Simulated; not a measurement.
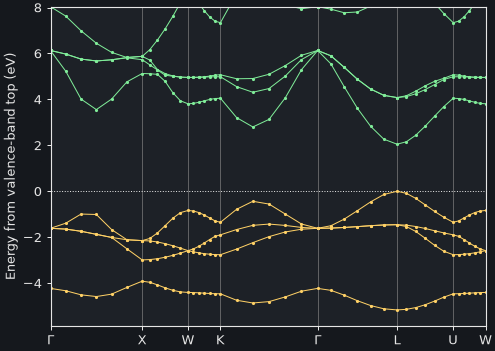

Band structure. Energies are counted from the top of the valence band. The path runs straight from each named point to the next. The path has few k points, so lines between them are rough.

> What lattice type does the k path imply?

A face-centred cubic lattice: the path Γ–X–W–K–Γ–L–U–W runs through the special points of its Brillouin zone.

The material is rocksalt TlBr, space group Fm-3m, 2 atoms in the primitive cell; cubic a = 6.684 Å.

Level of theory: PBEsol, all-electron LAPW, no spin polarisation, no spin-orbit coupling, 5×5×5 k mesh, Fermi-Dirac smearing of 0.05 eV.

> What does the band structure say about the gap?

A semiconductor. The gap along this path is 2.05 eV and direct: both edges lie at L.

> How much do the top valence band and the lowest conduction band disperse along the path?

The top valence band spans 2.1 eV and the lowest conduction band 4.1 eV.

> What are the direct gaps at X, U and Γ?

The direct gaps are 7.27 eV at X, 5.40 eV at U and 7.74 eV at Γ.

> How many bands meet at the valence-band top?

The top valence level at L is a single band, not degenerate (spin aside).

Spin-orbit coupling is left out, which matters for Tl and Br. The usual form of TlBr is CsCl-type.

Cost: the PBEsol band structure behind this (2 atoms in its input) took 7.6 s (wall time) on one thread of Arm Neoverse V1, with a peak memory of 0.25 GiB. The command was `dft run input.yaml --threads 1 --pin off --max-ram 3072MiB --backend cpu --events-out ev --progress --plain --runs-dir out`. The host was shared, and the program was a development build.
